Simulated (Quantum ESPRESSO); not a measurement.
**A series of single points on Gd**

System: Gd (Im-3m, 1 atom in the cell).
Method: Kohn-Sham DFT of a periodic cell, PBE, SSSP 1.3 efficiency PBE, spin-polarised (Quantum ESPRESSO 7.5).

The 7 runs differ only in the geometry, by an even scaling of the cell at fixed fractional positions. The structure derives from an entry of the Crystallography Open Database.

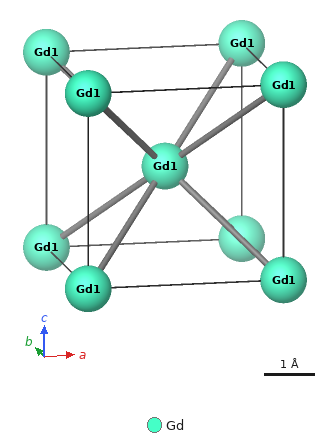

Figure 1. The structure of run 4 (ball-and-stick view of the cell 2 times as large as that of the calculation, set on its symmetry axes, seen slightly off an axis; atoms are numbered from 1 in the order of the input).

## Input of run 4
```
&CONTROL
  calculation = 'scf'
  prefix = 'pwscf'
  outdir = './tmp'
  pseudo_dir = './pseudo'
  tprnfor = .true.
  tstress = .true.
  disk_io = 'nowf'
/
&SYSTEM
  ibrav = 0
  nat = 1
  ntyp = 1
  ecutwfc = 55
  ecutrho = 440
  nbnd = 18
  occupations = 'smearing'
  smearing = 'fd'
  degauss = 0.00367493
  nspin = 2
  starting_magnetization(1) = 0.3889
/
&ELECTRONS
  conv_thr = 2d-10
  electron_maxstep = 120
  mixing_beta = 0.3
/
ATOMIC_SPECIES
Gd   157.2500 Gd.paw.z_18.atompaw.wentzcovitch.v1.2.upf
CELL_PARAMETERS angstrom
  -2.0250000000    2.0250000000    2.0250000000
   2.0250000000   -2.0250000000    2.0250000000
   2.0250000000    2.0250000000   -2.0250000000
ATOMIC_POSITIONS crystal
Gd     0.0000000000    0.0000000000    0.0000000000
K_POINTS automatic
9 9 9 0 0 0
```

Command:
```bash
OMP_NUM_THREADS=1 pw.x -in pw.in > pw.out
```

Run 2 differs from it as follows:
```diff
-  -2.0250000000    2.0250000000    2.0250000000
-   2.0250000000   -2.0250000000    2.0250000000
-   2.0250000000    2.0250000000   -2.0250000000
+  -1.9976317802    1.9976317802    1.9976317802
+   1.9976317802   -1.9976317802    1.9976317802
+   1.9976317802    1.9976317802   -1.9976317802
```

## Results, with one run withheld

| run | volume per atom (Å³) | free energy per atom, from the lowest run given (meV) | pressure (GPa) |
| --- | --- | --- | --- |
| 1 | 31.222 | 12.56 | 2.19 |
| 2 | 31.886 | ? | ? |
| 3 | 32.551 | 1.05 | 0.57 |
| 4 | 33.215 | 0.00 | −0.10 |
| 5 | 33.879 | 1.69 | −0.79 |
| 6 | 34.544 | 5.89 | −1.35 |
| 7 | 35.208 | 12.37 | −1.92 |

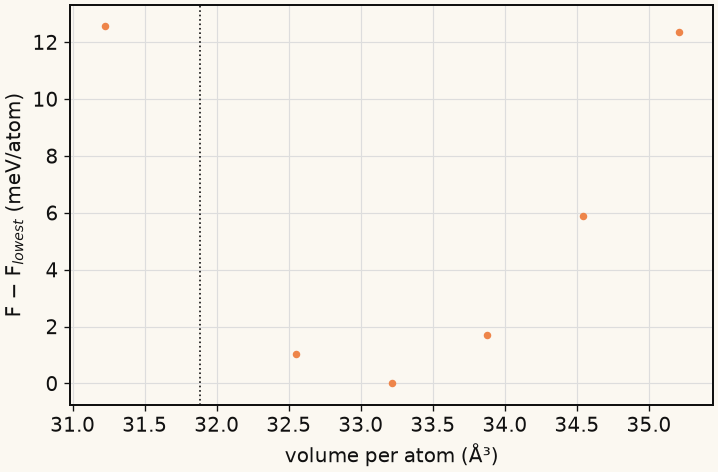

Figure 2. Free energy per atom of the runs given; the dotted line marks run 2.

Estimate the energy of run 2 from the others.

A cubic polynomial in V^(−2/3) (the Birch–Murnaghan form), fitted to the 6 runs given, misses them by under 0.01 meV per atom. With x = V^(−2/3) − 0.09643 Å⁻², it reads F = 0.19421 − 858.53 x + 8.3086e+05 x² − 1.1259e+06 x³ (meV per atom). At run 2 it gives 5.14 meV per atom, and the run itself gives 5.13. The slope of the fit gives a pressure −dF/dV of 1.37 GPa there, and the run prints 1.34 GPa. The fit has its minimum at 33.128 Å³ per atom, where V d²F/dV² gives 33.5 GPa: the bulk modulus at this level, since symmetry fixes the shape and the positions.

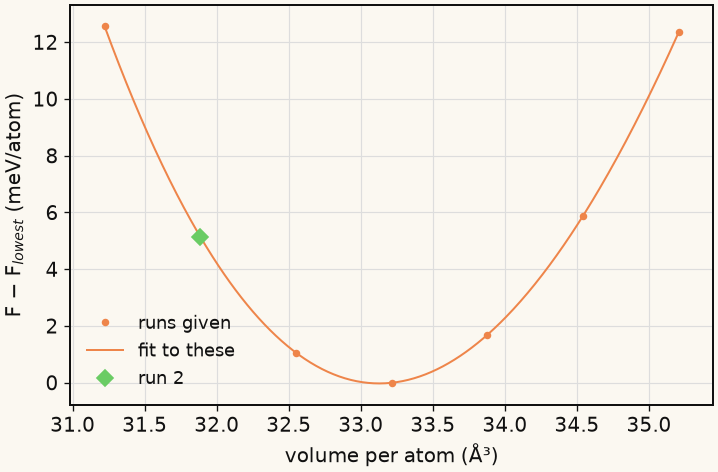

Figure 3. The fit and the withheld run.

## Some lines of the output (run 2)
```
[...]
     total energy              =    -683.99293370 Ry
     total energy              =    -683.99306812 Ry
     total energy              =    -683.99312873 Ry
     total energy              =    -683.99304129 Ry
     total energy              =    -683.99308759 Ry
     total energy              =    -683.99308789 Ry
     total energy              =    -683.99308775 Ry
     total energy              =    -683.99308782 Ry
     total energy              =    -683.99308783 Ry
     the Fermi energy is    12.8045 ev
!    total energy              =    -683.99308783 Ry
     The total energy is F=E-TS. E is the sum of the following terms:
     Computing stress (Cartesian axis) and pressure
          total   stress  (Ry/bohr**3)                   (kbar)     P=       13.43
```

Time and hardware: 7 timed runs behind this (PBE single point) took 90 s to 2.5 min of wall time each (median 99 s), on one thread of Arm Neoverse V1. The hosts were shared with other jobs.
